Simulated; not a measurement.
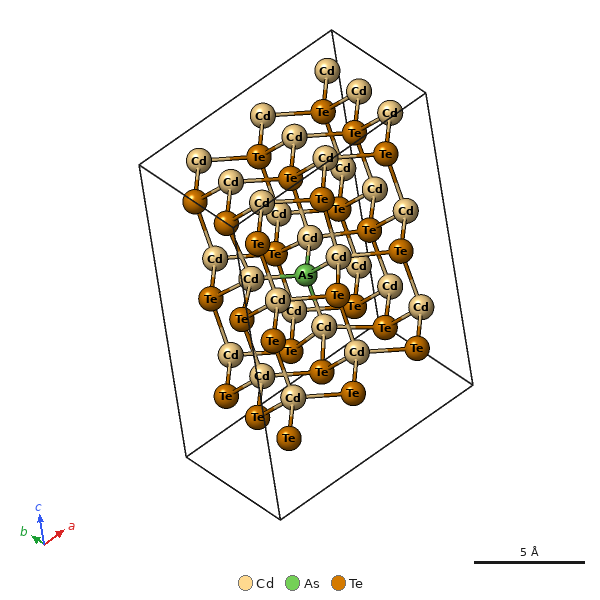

Drawn in the ball-and-stick manner and seen slightly off an axis. The lines enclose the supercell; boundary atoms appear with their images. The host is CdTe, in a cell of 54 sites, and the cell carries a charge of -1.

> How does this supercell depart from the perfect host?

Arsenic on a tellurium site (a substitutional impurity). It is bonded to four Cd in a tetrahedral arrangement at about 2.6 Å.

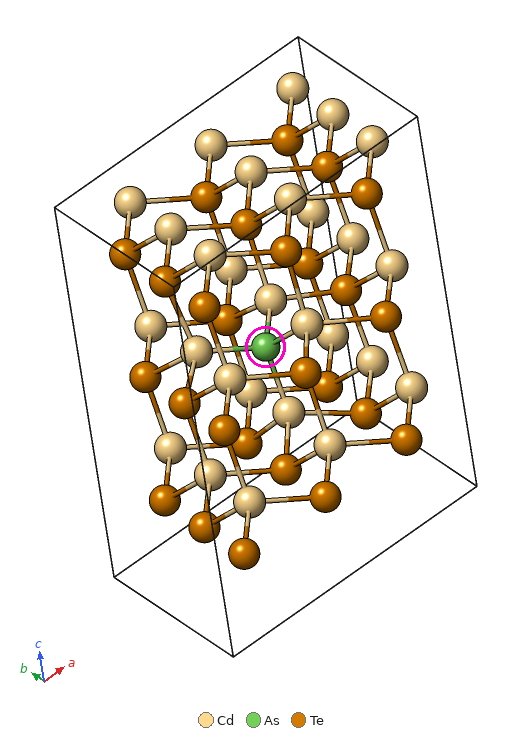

The same cell with a ring at the defect's site.

The atoms were relaxed in the host's cell with DFT PBE, scalar-relativistic, plane waves, PAW.

Cost: the PBE relaxation behind this took 7.6 min of wall time on 8 threads of Intel Xeon Platinum 8259CL (Skylake/Cascade Lake). Shared machine; development build.
